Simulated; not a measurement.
**Single-point calculation, with input and output: Ti (part 2 of 2)**

The same run, continued: Ti (slab, 16 atoms in the cell); DFT PBE+D3(BJ), scalar-relativistic, plane waves, PAW, no spin polarisation; cutoff 420 eV, 4×4×1 k-mesh, Gaussian smearing of 0.1 eV. The structure derives from an entry of the Crystallography Open Database. It belongs to a series of runs on one base structure; here: the slab at its places in the relaxed adsorbed structure.

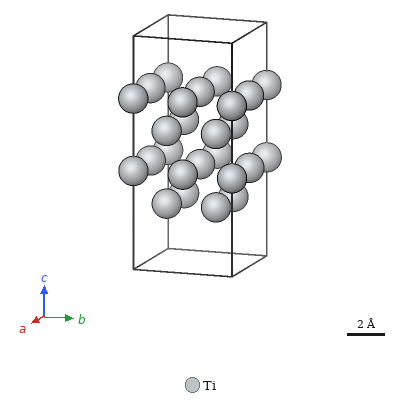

The structure (spheres-only view of the cell of the calculation, with the vacuum cut short, seen slightly off an axis). An atom can appear more than once, as a periodic image.

Output, continued:
```
  k-point 2: bands = ["-54.5765", "-54.5760", "-54.5644", "-54.5643", "-54.5223", "-54.5218", "-54.5091", "-54.5089", "-54.3076", "-54.3073", "-54.2430", "-54.2429", "-54.2379", "-54.2378", "-54.2198", "-54.2196", "-31.0302", "-31.0297", "-31.0283", "-31.0283", "-31.0118", "-31.0115", "-30.9976", "-30.9973", "-30.9766", "-30.9760", "-30.9754", "-30.9751", "-30.8877", "-30.8876", "-30.8419", "-30.8417", "-30.8060", "-30.8059", "-30.7963", "-30.7961", "-30.6937", "-30.6936", "-30.6764", "-30.6756", "-30.6292", "-30.6289", "-30.5918", "-30.5915", "-30.5911", "-30.5908", "-30.5831", "-30.5830", "-30.5011", "-30.5011", "-30.4853", "-30.4851", "-30.4345", "-30.4340", "-30.4217", "-30.4212", "-30.4154", "-30.4148", "-30.3738", "-30.3735", "-30.3254", "-30.3252", "-30.2901", "-30.2898", "-2.2289", "-2.2289", "-1.1721", "-1.1718", "-0.1177", "-0.1173", "0.2649", "0.2660", "0.2675", "0.2682", "0.3953", "0.3954", "0.7334", "0.7349", "0.7419", "0.7421", "1.0542", "1.0549", "1.2334", "1.2350", "1.2406", "1.2419", "1.3746", "1.3754", "1.4008", "1.4010", "1.5796", "1.5817", "2.0389", "2.0396", "2.1320", "2.1322", "2.2285", "2.2305", "2.5888", "2.5895", "2.6127", "2.6144", "2.6913", "2.6941", "3.0305", "3.0316", "3.1803", "3.1813", "3.2643", "3.2646", "3.2649", "3.2662", "3.4841", "3.4847", "3.5654", "3.5659"]
  k-point 9: bands = ["-54.5496", "-54.5494", "-54.5492", "-54.5487", "-54.5378", "-54.5371", "-54.5366", "-54.5357", "-54.2786", "-54.2785", "-54.2738", "-54.2736", "-54.2302", "-54.2301", "-54.2258", "-54.2258", "-30.9762", "-30.9758", "-30.9740", "-30.9735", "-30.9591", "-30.9587", "-30.9569", "-30.9563", "-30.8423", "-30.8422", "-30.8420", "-30.8418", "-30.8272", "-30.8271", "-30.8262", "-30.8262", "-30.8183", "-30.8178", "-30.8171", "-30.8168", "-30.8076", "-30.8069", "-30.8065", "-30.8058", "-30.6653", "-30.6650", "-30.6643", "-30.6640", "-30.5906", "-30.5904", "-30.5777", "-30.5775", "-30.5237", "-30.5234", "-30.5223", "-30.5221", "-30.4392", "-30.4389", "-30.4387", "-30.4384", "-30.4155", "-30.4153", "-30.4082", "-30.4079", "-30.3446", "-30.3443", "-30.3428", "-30.3425", "-1.2011", "-1.2010", "-1.1951", "-1.1950", "-0.1778", "-0.1777", "-0.1734", "-0.1733", "0.7854", "0.7857", "0.8003", "0.8006", "0.8397", "0.8399", "0.8448", "0.8457", "1.5937", "1.5958", "1.6147", "1.6154", "1.7268", "1.7276", "1.7408", "1.7416", "1.7545", "1.7565", "1.7842", "1.7855", "1.8261", "1.8281", "1.8518", "1.8531", "1.8537", "1.8543", "1.8581", "1.8593", "2.1691", "2.1705", "2.1780", "2.1790", "3.0783", "3.0794", "3.0971", "3.0986", "3.1447", "3.1453", "3.1460", "3.1461", "3.1518", "3.1532", "3.1598", "3.1611"]
```

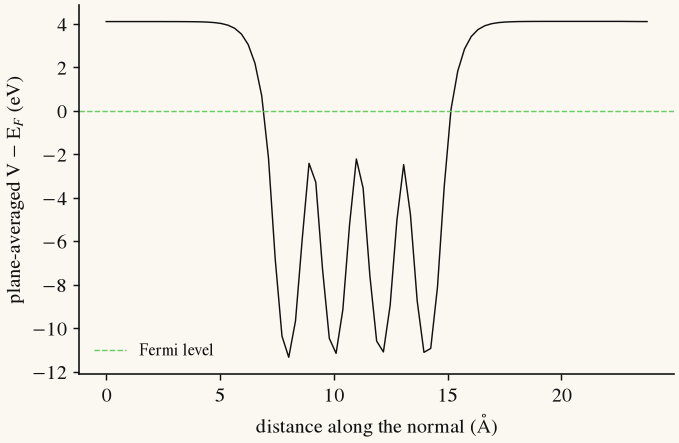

Plane average of the electrostatic potential energy of an electron across the cell, from the Fermi level. The vacuum level lies 4.11 eV above the Fermi level.

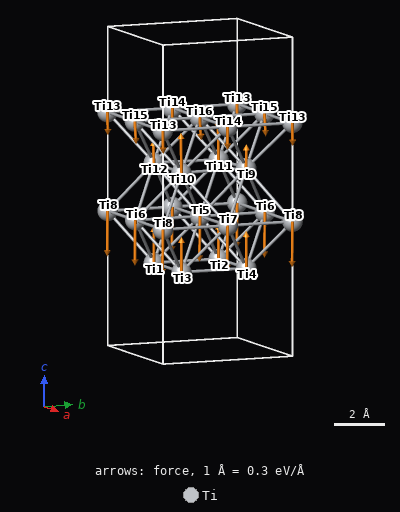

Forces on the atoms as orange arrows (ball-and-stick view of the cell of the calculation, with the vacuum cut short, seen slightly off an axis; atoms are numbered from 1 in the order of the input). The largest act on Ti5, Ti6, Ti7, Ti8 (0.56 eV/Å); Ti11 (0.50 eV/Å); Ti10 (0.49 eV/Å); Ti1, Ti4 (0.46 eV/Å), among others. The geometry is not a stationary point of this energy.

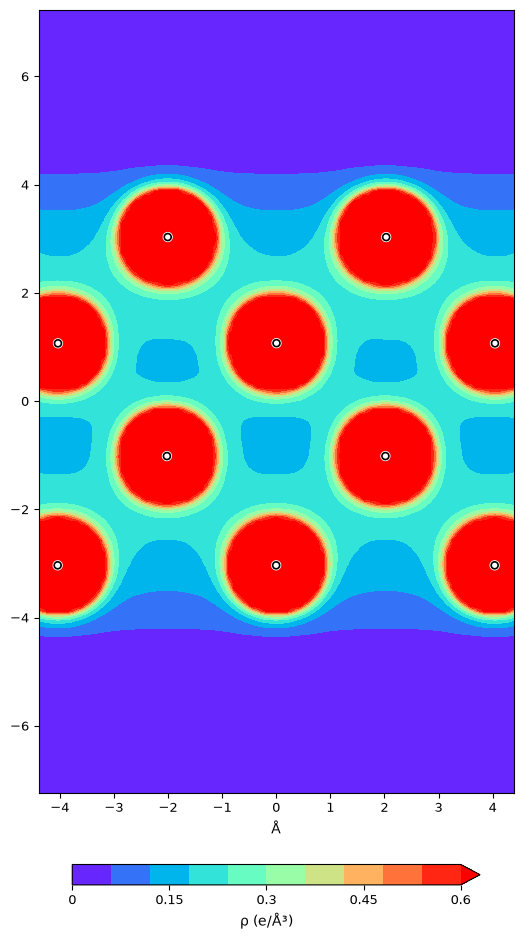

Valence charge density (pseudo) on the (110) plane of the calculation cell, a cut from vacuum to vacuum. Circles mark the nuclei in the plane (Ti). Atoms in the plane: Ti. Ti–Ti (2.81 Å): ρ is about 0.22 e/Å³ halfway. Ti–Ti (2.86 Å): ρ at the midpoint is about 0.21 e/Å³. Ti–Ti (2.90 Å): ρ is about 0.19 e/Å³ halfway. The density dies away to nearly zero in the vacuum. Core electrons are frozen (PAW), so the fields are smoothed inside the atomic spheres.

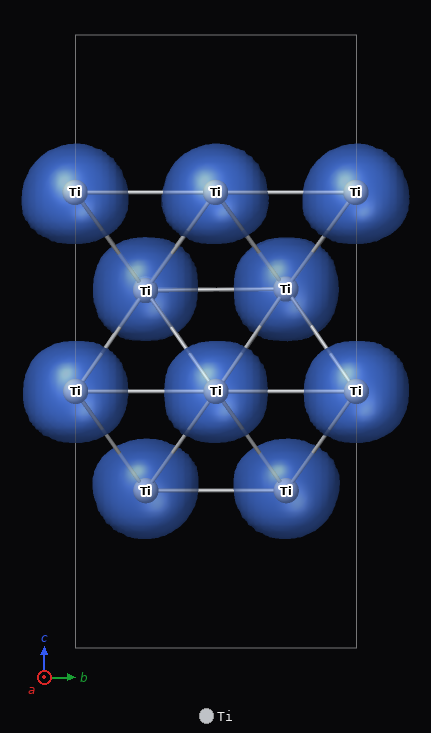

Isosurface of the valence electron density at 0.3 e/Å³ (blue), seen along the a axis. Sticks mark near contacts. At this value the density breaks into separate islands; it holds about 80 % of the electrons treated as valence (semicore included). It is pinched off along the Ti–Ti (2.81 Å), Ti–Ti (2.85 Å) and Ti–Ti (2.90 Å) contacts. On the grid the lowest density along these lines, outside the cores, is 0.22 e/Å³ (Ti–Ti, 2.81 Å), 0.2 e/Å³ (Ti–Ti, 2.85 Å) and 0.19 e/Å³ (Ti–Ti, 2.90 Å).

This output came from the following input.

The input:
```yaml
crystal:
  lattice:
    - [5.7102790045, 0.0, 0.0]
    - [0.0, 5.7102790045, 0.0]
    - [0.0, 0.0, 24.0566655098]
  atoms:
    - { symbol: Ti, position: [0.25, 0.25, 0.3325481662] }
    - { symbol: Ti, position: [0.25, 0.75, 0.3325481662] }
    - { symbol: Ti, position: [0.75, 0.25, 0.3325481662] }
    - { symbol: Ti, position: [0.75, 0.75, 0.3325481662] }
    - { symbol: Ti, position: [0.5, 0.5, 0.4164703749] }
    - { symbol: Ti, position: [0.5, 0.0, 0.4164703749] }
    - { symbol: Ti, position: [0.0, 0.5, 0.4164703749] }
    - { symbol: Ti, position: [0.0, 0.0, 0.4164703749] }
    - { symbol: Ti, position: [0.750254695, 0.748827392, 0.5030680747] }
    - { symbol: Ti, position: [0.7508382052, 0.2489780803, 0.5017365129] }
    - { symbol: Ti, position: [0.2500598184, 0.7495021367, 0.5016633976] }
    - { symbol: Ti, position: [0.2508521464, 0.2493374029, 0.503180977] }
    - { symbol: Ti, position: [0.0004092082, -0.0015348441, 0.5847421843] }
    - { symbol: Ti, position: [0.0024830246, 0.4986928212, 0.5847184138] }
    - { symbol: Ti, position: [0.5001135285, -0.0033341114, 0.5846664466] }
    - { symbol: Ti, position: [0.5028305602, 0.4964802149, 0.5847367588] }
basis:
  ecutwfc: 420
kpoints:
  mp_grid: { grid: [4, 4, 1] }
hamiltonian:
  xc: pbe
  dispersion: d3bj
scf:
  occupations: { method: gaussian, width: 0.1 }
output:
  forces: true
  eigenvalues: true
  write_density: true
  volumetric_format: npy
efield:
  axis: 3
  dipole_correction: true
  ramp_width: 0.04
```

Run as:
```bash
dft run input.yaml --threads 4 --pin off --max-ram 10240MiB --backend cpu --events-out ev --progress --plain --runs-dir out
```

Key numbers:

```json
{"quantity": "outcome", "value": "converged"}
{"quantity": "electrons treated", "value": "192"}
{"quantity": "free energy", "value": "−39994.0375 eV"}
{"quantity": "work function, top face", "value": "4.11 eV"}
{"quantity": "work function, bottom face", "value": "4.10 eV"}
{"quantity": "Fermi energy", "value": "2.186 eV"}
{"quantity": "gap on the k-point mesh", "value": "none (metallic)"}
{"quantity": "work function (upper face)", "value": "4.11 eV"}
{"quantity": "largest force (length of the vector)", "value": "0.560 eV/Å"}
{"quantity": "hardware", "value": "4 threads of Arm Neoverse V2, 24 GiB of memory available, shared host"}
{"quantity": "wall time", "value": "23 s (CPU time 90 s)"}
{"quantity": "peak memory", "value": "2 GiB"}
```
